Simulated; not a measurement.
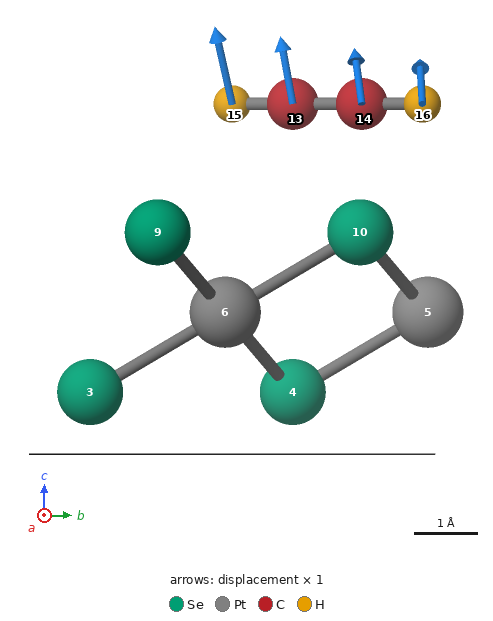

A constrained relaxation of a slab of composition HPt$_{2}$CSe$_{4}$ (cut from the P-3m1 phase). The starting structure is drawn; blue arrows show the displacements, at their true length.

A ball-and-stick model of the cell of the calculation, outlined in the plane, without the vacuum (origin shifted), seen along the a axis.

Case: 1 C2H2 a cell, flat, over a hollow Se-Se-Se site. The slab is the (0 0 1) face of PtSe2 with C2H2 on it. 4 atoms are held fixed.

Computed with DFT PBE+D3(BJ), scalar-relativistic, plane waves, PAW. Set-up: plane-wave cutoff 420 eV; k-point mesh 3 × 3 × 1; occupations gaussian; smearing width 0.1 eV; no spin polarisation; dipole correction; atoms relaxed in a fixed cell; force threshold 0.04 eV/Å; at most 100 steps.

Describe the change and its energy.

Answer. After 15 accepted moves (17 points after the start) the energy has fallen by 0.699 eV per cell of the calculation. The largest force component left free by the constraints goes from 1.2 to 0.016 eV/Å. The line search rejected the trial step at point 12 of the run, counted from 0. 1 step only repeated the SCF at the same geometry. The forces were under the threshold at step 7 (counted from 0), but the run went on from there. The largest move is that of an H atom, 1.34 Å at 21° to the normal (+c side). By element the largest moves are H 1.34 Å, C 1.11 Å, Se 0.01 Å, Pt 0.01 Å. The cell stays as it was. Some distances before and after: C–Se 2.512 → 3.529 Å, C–H 1.058 → 1.070 Å, Pt–Se 2.530 → 2.522 Å.

Limits of the set-up: the periodic images lie only 7.5 Å apart, so the values are limited by the cell's size.

The PBE+D3(BJ) relaxation behind this (16 atoms in its input) took 9.6 min of wall time on 4 threads of AMD EPYC 7R43 (Zen 3), with a peak memory of 2.8 GiB. Launch command: `dft run input.yaml --threads 4 --pin off --max-ram 10240MiB --backend cpu --events-out ev --progress --plain --runs-dir out`. The host was shared, so the time is rough. The program was a development build.
